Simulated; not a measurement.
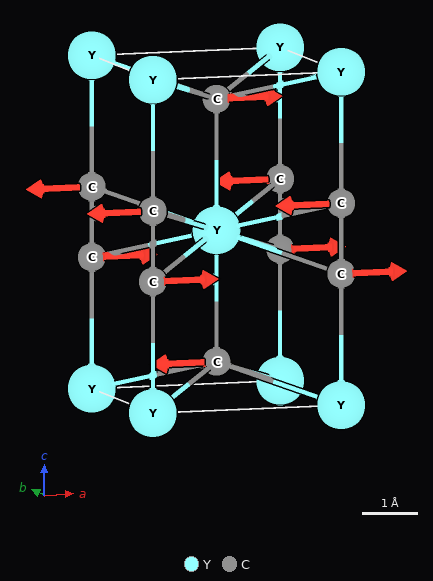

One vibrational mode of crystalline YC2 at the zone centre. Displacements are drawn as red arrows; their common scale and sign are arbitrary. A ball-and-stick model of the conventional cell (2 times the calculation's cell), seen slightly off an axis. Lengths and directions refer to the drawn axes.

The calculation used DFT PBEsol, scalar-relativistic, plane waves, PAW.

Input file:
```yaml
crystal:
  lattice:
    - [-1.8121698891, 1.8121698891, 3.0764019525]
    - [1.8121698891, -1.8121698891, 3.0764019525]
    - [1.8121698891, 1.8121698891, -3.0764019525]
  atoms:
    - { symbol: "Y", position: [0.0, 0.0, 0.0] }
    - { symbol: C, position: [0.3943751677, 0.3943751677, 0.0] }
    - { symbol: C, position: [0.6056248323, 0.6056248323, 0.0] }
basis:
  ecutwfc: 420
kpoints:
  mp_grid: { grid: [16, 16, 16] }
hamiltonian:
  xc: pbesol
scf:
  occupations: { method: fermi_dirac, width: 0.15 }
output:
  eigenvalues: true
phonons:
  method: dfpt
  eigenvectors: true
```

Command:
```bash
dft run input.yaml --threads 1 --pin off --max-ram 3072MiB --backend cpu --events-out ev --progress --plain --runs-dir out
```

The frequencies depend somewhat on the k-mesh and the smearing.

### Give the symmetry, activity and frequency of this mode.

This is the E_g mode (doubly degenerate; one member of the set is drawn) at 450 cm⁻¹, optical level 3 of 4, counted from below, Raman-active by symmetry. The Y atoms stay at rest; atoms of one kind move against one another, with no net shift of their sublattice.

Time and hardware: a run of the PBEsol phonon calculation behind this took 2.9 min of wall time on one thread of Arm Neoverse V1, with a peak memory of 1.2 GiB. The host was shared with other jobs. The program was a development build.
